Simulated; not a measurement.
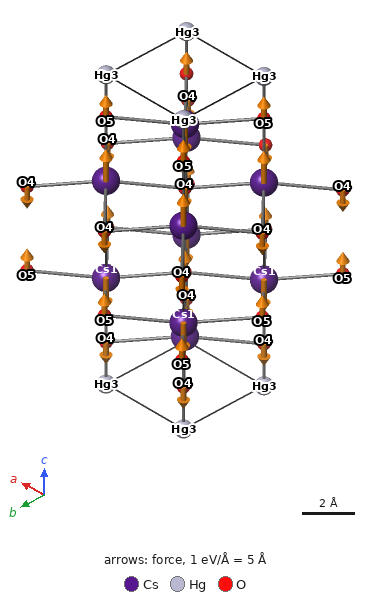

Starting geometry of crystalline Cs2HgO2 (set up in I4/mmm) with the computed forces as orange arrows. A ball-and-stick model of the conventional cell (2 times the calculation's cell), seen from a free direction. Lengths and directions refer to the drawn axes.

Level of theory: DFT r2SCAN, scalar-relativistic, plane waves, PAW.

Input
```yaml
crystal:
  lattice:
    - [-2.175, 2.175, 7.255]
    - [2.175, -2.175, 7.255]
    - [2.175, 2.175, -7.255]
  atoms:
    - { symbol: Cs, position: [0.343, 0.343, 0.0] }
    - { symbol: Cs, position: [0.657, 0.657, 0.0] }
    - { symbol: Hg, position: [0.0, 0.0, 0.0] }
    - { symbol: O, position: [0.136, 0.136, 0.0] }
    - { symbol: O, position: [0.864, 0.864, 0.0] }
basis:
  ecutwfc: 500
kpoints:
  mp_grid: { grid: [10, 10, 10] }
hamiltonian:
  xc: r2scan
scf:
  occupations: { method: gaussian, width: 0.02 }
output:
  forces: true
  stress: true
  eigenvalues: true
  write_density: true
  write_potential: true
  elf: true
  volumetric_format: npy
relax:
  adjacent_minimum: "off"
  f_tol: 0.005
  max_steps: 80
  cell: { stress_tol: 0.05 }
```

Launched with:
```bash
dft run input.yaml --threads 1 --pin off --max-ram 2560MiB --backend cpu --events-out ev --progress --plain --runs-dir out
```

**What follows when this structure is relaxed?**

It isn't relaxed: the largest force vector, on Cs atoms, is 0.30 eV/Å. The atoms end up moving mostly along the starting forces (cosine between the two patterns 0.87). Over 5 accepted moves (6 points after the start) the energy falls by 47.9 meV per cell of the calculation. Largest force component: 0.3 eV/Å at the start, 0.00051 eV/Å at the end. Pressure: 0.57 GPa at the start and 0.00 GPa at the end. The SCF was repeated once at an unchanged geometry on a basis and grid sized afresh for the cell, which shifted the energy by 0.8 meV per cell of the calculation at most. The largest moves relative to the cell, 0.10 Å, are those of Cs1 and Cs2. Cs2 goes along +c. By element the largest moves are Cs 0.10 Å, O 0.01 Å. Hg stays in place. Cell: a = b 4.350 → 4.422 Å (+1.7 %), c 14.510 → 14.524 Å (+0.1 %). Volume +3.4 %. Near-neighbour distances that change, for instance: Cs1–O4 3.004 → 2.912 Å, Cs1–O5 3.091 → 3.155 Å, Hg3–O4 1.973 → 1.966 Å. Among the angles between lasting bonds that change: O5–Cs1–O5 168.7° → 164.8°, Cs1–O5–Cs1 168.7° → 164.8°. The space group stays I4/mmm (No. 139). The run took 19 min on 1 thread of Intel(R) Xeon(R) Processor @ 2.50GHz (Skylake/Cascade Lake) (shared host), peak memory 1.2 GiB.
